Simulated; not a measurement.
System: Ge, space group Fm-3m (No. 225).

The given structure:
```yaml
crystal:
  lattice:
    - [0.00000, 2.09836, 2.09836]
    - [2.09836, 0.00000, 2.09836]
    - [2.09836, 2.09836, 0.00000]
  atoms:
    - { symbol: Ge, position: [0.00000, 0.00000, 0.00000] }
```

Calculation: homogeneous strain of a crystal along one Voigt pattern with engineering shear, fractional coordinates fixed, by plane-wave density functional theory with PAW datasets, free energies less that of the undisturbed cell; scalar-relativistic. Level: PBE with D3(BJ), no spin polarisation.

```tsv
setting	value
wave cutoff	420 eV
k mesh	20×20×20
occupations	Gaussian
smearing width	0.15 eV
k shift	(0, 0, 0) (mesh steps)
start	as given
strain pattern	(1, 1, 0, 0, 0, 0) (xx yy zz yz xz xy with engineering shear)
```

What does the calculation give for the energy change and tensile stress summed over the strain pattern against strain? The strain takes the values −0.020, −0.015, −0.010, 0.000, 0.005, 0.015, 0.020.

The energy falls towards positive values, so the start isn't a stationary minimum along this path. The energy change is 10.56 meV/atom at strain −0.020 and 2.09 meV/atom at 0.020; the lowest computed point is at strain 0.005 (−0.56 meV/atom), in a single well. The tensile stress summed over the strain pattern rises from −7.8 GPa at strain −0.020 to 3.2 GPa at 0.020, and changes sign near 0.006. The slope of tensile stress is 278 GPa.

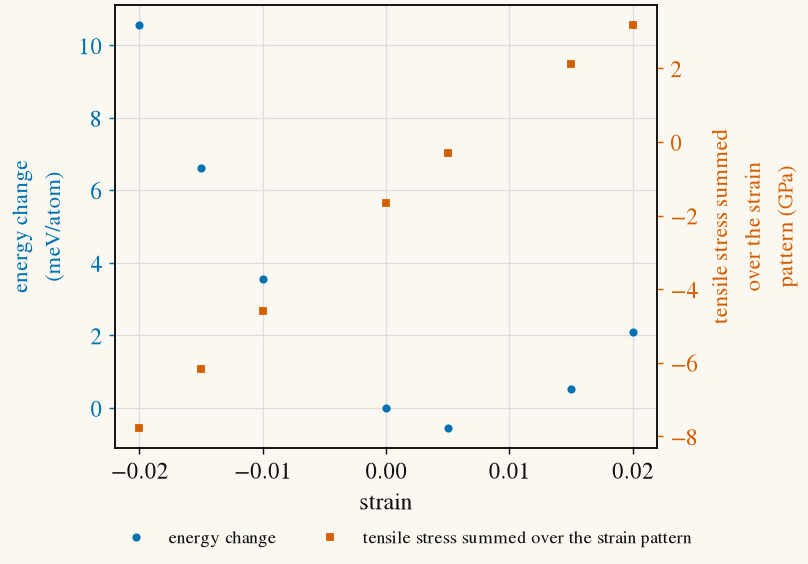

Keep in mind: reference crystal is not relaxed.

Time and hardware: 7 of the runs behind this (PBE+D3(BJ) single point) took 1.5 to 3.6 s of wall time each (median 3.4 s), on one thread (processor not recorded). Launch command: `dft run input.yaml --threads 1 --pin off --max-ram 1228MiB --backend cpu --events-out ev --progress --plain --runs-dir out`. The program was a development build.
